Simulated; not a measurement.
# Ge: what the fields show

The calculation's input:

```
crystal:
  lattice:
    - [0.0, 0.0, -2.6427277821]
    - [2.7652112298, 0.0, 0.0]
    - [0.0, -5.0390024825, 0.0]
  atoms:
    - { symbol: Ge, position: [0.07567938, 0.5, 0.0] }
    - { symbol: Ge, position: [-0.07567938, 0.0, 0.5] }
basis:
  ecutwfc: 420
kpoints:
  mp_grid: { grid: [22, 22, 12] }
hamiltonian:
  xc: pbesol
scf:
  occupations: { method: gaussian, width: 0.15 }
output:
  forces: true
  stress: true
  eigenvalues: true
  write_density: true
  write_potential: true
  elf: true
  volumetric_format: npy
```

Launched as:

```sh
dft run input.yaml --threads 2 --pin off --max-ram 5120MiB --backend cpu --events-out ev --progress --plain --runs-dir out
```

Below, planes, directions and counts refer to the conventional cell (a = 2.77 Å, b = 5.04 Å, c = 2.64 Å, α = 90.00°, β = 90.00°, γ = 90.00°).

Space group Pmmn; a cell that goes back to a database of computed crystals (as listed there, or changed since), not necessarily the ambient phase.

These are results of DFT PBEsol, scalar-relativistic, plane waves, PAW, not measurements.

Core electrons are frozen (PAW), and the valence fields are smoothed inside the atomic spheres.

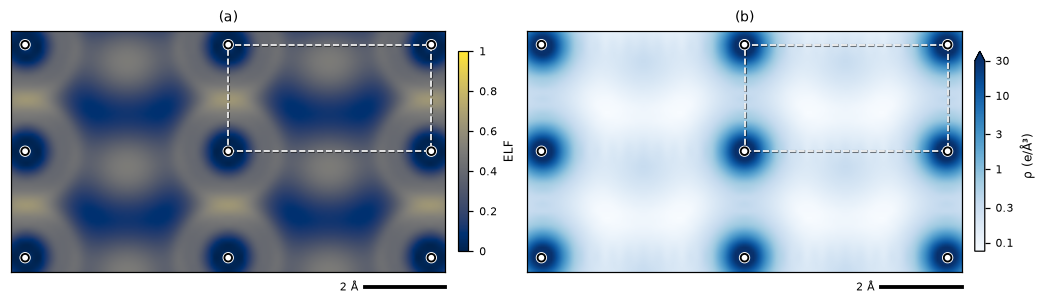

Figure 1. (a) electron localisation function; (b) valence electron density on the (100) plane of the conventional cell. Circles mark the nuclei in the plane (Ge).

Interpret the plot.

Answer. Atoms in the plane: Ge.
Ge–Ge (2.64 Å): the density is about 0.38 e/Å³ at the midpoint; the ELF peaks at about 0.65 between the atoms.
Between the atoms the lowest density in this plane is 0.08 e/Å³.

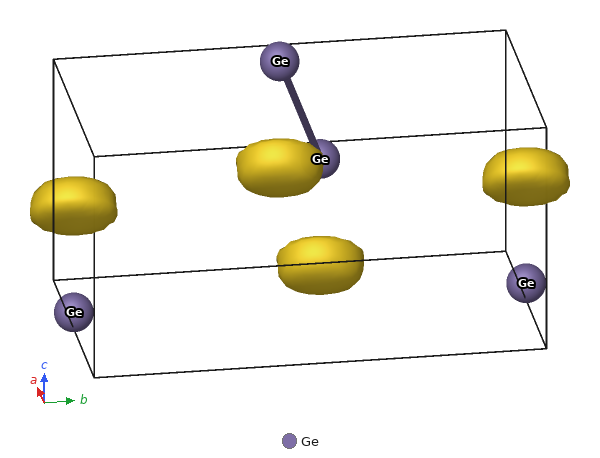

Figure 2. Isosurface of the electron localisation function at 0.55 (yellow), seen at an oblique angle. Only the valence region is drawn (cores and ρ < 0.01 e/Å³ removed). Sticks mark near contacts.

Describe the localisation domains.

Answer. The surface consists of two regions between bonded Ge–Ge atoms, counted in one cell of 2 atoms. Any copies at cell faces, edges or corners count once.


 Ge–Ge (2.77 Å): the ELF is about 0.50 at the midpoint.

Does the calculation give a band gap?

Answer. It is metallic or semimetallic at this level of theory: no gap opens.

Run time: the PBEsol single point behind this (2 atoms in its input) took 32 s of wall time on 2 threads of Arm Neoverse N1, with a peak memory of 0.74 GiB. The host was shared, and the program was a development build.
